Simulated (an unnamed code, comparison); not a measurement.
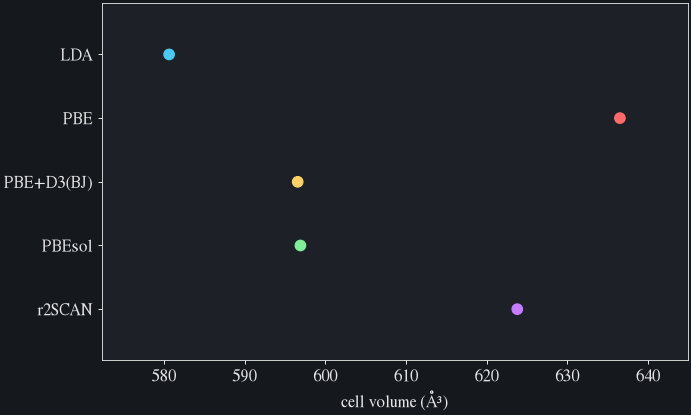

The plot gives the volume of the conventional cell of Pd₃Bi₂Se₂ (monoclinic parkerite-type), space group C2/m (No. 12) by several levels of theory; the measured value is left out.

How it was computed, with the unnamed code: density functional and related methods for the ideal system with static nuclei, beside a published experiment.

- measurement temperature: 296 K

The measurement: single-crystal XRD; self-flux grown single crystal.

Settings: LDA: 420 eV, k mesh 6×6×6, own relaxed cell; PBE: 420 eV, k mesh 6×6×6, own relaxed cell; PBE+D3(BJ): 420 eV, k mesh 6×6×6, own relaxed cell; PBEsol: 420 eV, k mesh 6×6×6, own relaxed cell; r2SCAN: 500 eV, k mesh 6×6×6, own relaxed cell.

### Where does the measured value lie?

The measured value is 601.13 ± 0.07 Å³. About equally near: PBEsol; PBE+D3(BJ). From nearest to farthest: PBEsol 596.9 (−0.7 %); PBE+D3(BJ) 596.6 (−0.8 %); LDA 580.6 (−3.4 %); r2SCAN 623.8 (+3.8 %); PBE 636.5 (+5.9 %) (values in Å³). The measurement lies within the span of the levels: LDA falls short and PBE overshoots, the usual pattern of over- and underbinding; PBE lacks the dispersion attraction, which the corrected levels supply.

Note: about the measurement and the calculation: same C-centred conventional cell; measured at 296 K, computed for static nuclei.

Notes kept with the whole set of runs made for this paper; some concern runs or levels that aren't shown here:
- Cells, moduli and phonons were computed without spin-orbit coupling.

Wall-clock times with 14 atoms in the input, where recorded: PBE single point, 11 s; PBE cell relaxation, 3.8 min; LDA cell relaxation, 3.8 min; PBE+D3(BJ) cell relaxation, 3.9 min; PBEsol cell relaxation, 3.9 min; r2SCAN cell relaxation, 5.7 min. They ran on 8 threads of Arm Neoverse V1. Each time covers all that its run computed. The hosts were shared, and the unnamed code was a development build.
